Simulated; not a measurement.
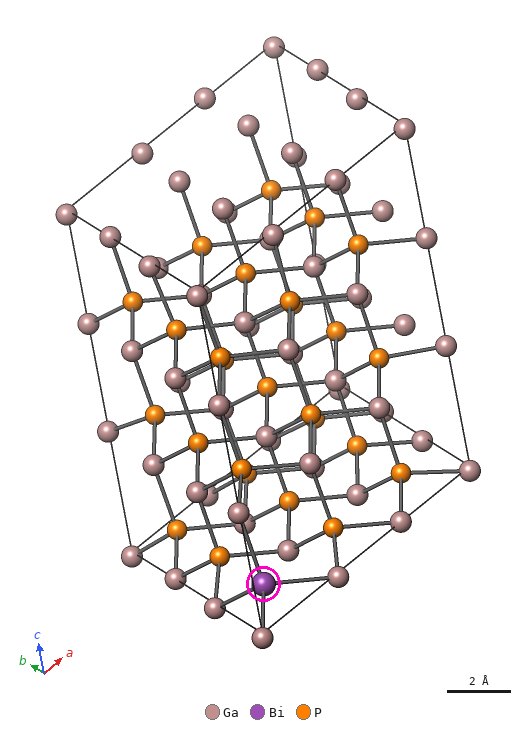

The figure gives a ball-and-stick picture of the atoms, viewed slightly off an axis. The box is the simulation cell; atoms on or close to its faces, edges and corners are drawn wherever they repeat.

Cell parameters: a = 11.56 Å, b = 11.56 Å, c = 11.56 Å, α = 60.00°, β = 60.00°, γ = 60.00°.

The composition is Ga₂₇BiP₂₆.

> What kind of lattice is this?

Face-centred cubic.

> Identify the circled atom and its coordination.

It is the only bismuth atom in the cell, bonded to four Ga in a tetrahedral arrangement at about 2.6 Å.

> Give the coordination environment of P.

Four Ga in a tetrahedral arrangement at about 2.3 Å.

> How far does the bonding extend?

The bonds build a three-dimensional framework.

Provenance: a structure as deposited in the Crystallography Open Database, repeated into a supercell with a point defect put in. The atoms were relaxed in a fixed cell with the program, DFT, PBE, plane-wave PAW, scalar-relativistic, frozen cores.

At this level of theory the cell isn't at rest (compressed, at 4 GPa), so its distances can differ from those at equilibrium, the more so the softer the solid.

The run behind this (54 atoms in its input) took 2 min of wall time on 4 threads of Intel Xeon Platinum 8488C (Sapphire Rapids), with a peak memory of 6.6 GiB. Launch command: `dft run input.yaml --threads 4 --pin off --max-ram 8192MiB --backend cpu --events-out ev --progress --plain --runs-dir out`. The host was shared with other jobs. The program was a development build.
